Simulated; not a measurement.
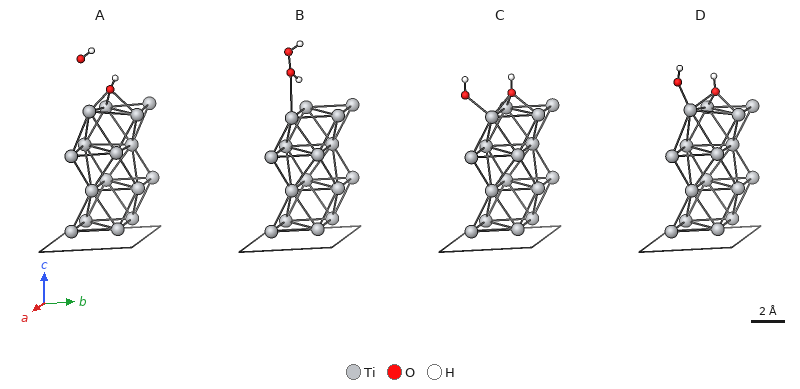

4 geometries from one constrained relaxation of a slab of composition Ti8HO (cut from the P6_3/mmc phase), in shuffled order. Style: ball-and-stick. Shown: the cell of the calculation, outlined in the plane, without the vacuum (origin shifted), slightly off an axis.

Case: 1 H2O2 a cell, upright, over a bridge Ti-Ti site. The slab is the (0 0 1) face of Ti with H2O2 on it. 8 atoms are held fixed.

Theory: DFT PBE+D3(BJ), scalar-relativistic, plane waves, PAW. (plane-wave cutoff 420 eV; k-point mesh 4 × 4 × 1; occupations gaussian; smearing width 0.1 eV; no spin polarisation; dipole correction; atoms relaxed in a fixed cell; force threshold 0.04 eV/Å; at most 100 steps)

Q: Put them in the order of the run, from the start to the converged end.

A: B, A, D, C. They are steps 0, 10, 20, 32, at +8.752 eV per cell of the calculation, +5.544 eV per cell of the calculation, +1.446 eV per cell of the calculation relative to the last. After 31 accepted moves (32 points after the start) the energy has fallen by 8.752 eV per cell of the calculation. The largest force component left free by the constraints goes from 4.9 to 0.023 eV/Å. 1 step only repeated the SCF at the same geometry. The atom that moves furthest is an H atom (3.04 Å at 45° to the normal (−c side)). By element the largest moves are H 3.04 Å, O 3.00 Å, Ti 0.09 Å. The cell stays as it was. Some distances before and after: O–Ti 5.039 → 2.125 Å, O–Ti 4.231 → 2.061 Å, O–Ti 4.051 → 2.125 Å, O–Ti 3.922 → 2.125 Å. New near contacts form, among them: O–Ti (3.45 → 2.06 Å), O–Ti (3.92 → 2.13 Å), O–Ti (4.05 → 2.13 Å), O–Ti (4.23 → 2.06 Å). Near contacts open, among them: O–O (1.32 → 2.89 Å). Bond angles that change, for instance: Ti–O–H 65.2° → 128.0°. Cost: 17 min on 4 threads of Intel(R) Xeon(R) Platinum 8375C CPU @ 2.90GHz (Ice Lake), on a shared host, peak memory 2.4 GiB.

Limits of the set-up: the periodic images lie only 5.8 Å apart, so the values are limited by the cell's size.
